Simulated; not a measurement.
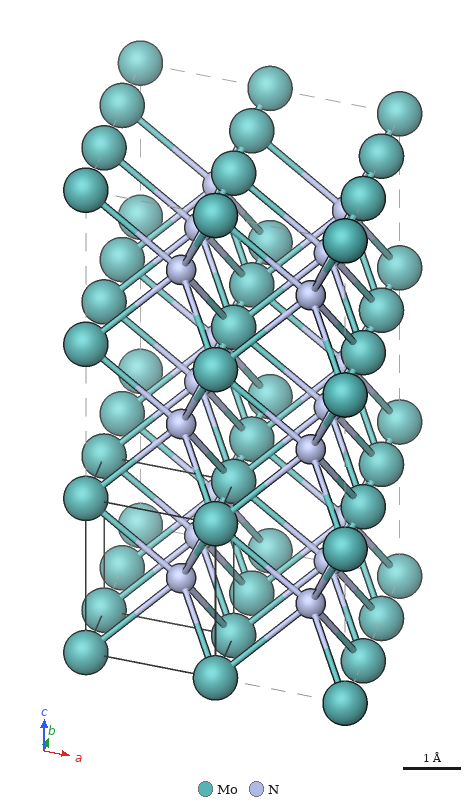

The image is a ball-and-stick drawing of a crystal, viewed from a general direction. One unit cell is drawn solid; the view covers 2×3×3 cells. Cell: a = 2.873 Å, b = 2.873 Å, c = 2.848 Å, α = 90.00°, β = 90.00°, γ = 120.00°.

The material is MoN. Strictly the space group is Pm (No. 6, within 0.01 Å). It is a distorted form of a primitive hexagonal structure, space group P-6m2 (No. 187) within 0.25 Å: tungsten carbide (WC) type. Cell content 1 Mo, 1 N; Z = 1. The Mo atoms are each bonded to six N in a trigonal prismatic arrangement at about 2.2 Å. N sits among six Mo in a trigonal prismatic arrangement at about 2.2 Å. Not all metal-metal contacts are counted. The bonds build a three-dimensional framework.

The initial geometry was a structure listed in the Materials Project. The cell was then strained or its atoms displaced on purpose. It was run through an electronic-structure code as a DFT input.

Timing: the PBE single point behind this (2 atoms in its input) needed 2.4 min of wall time on one thread of Arm Neoverse V1, with a peak memory of 1.4 GiB. The host was shared, and the program was a development build.
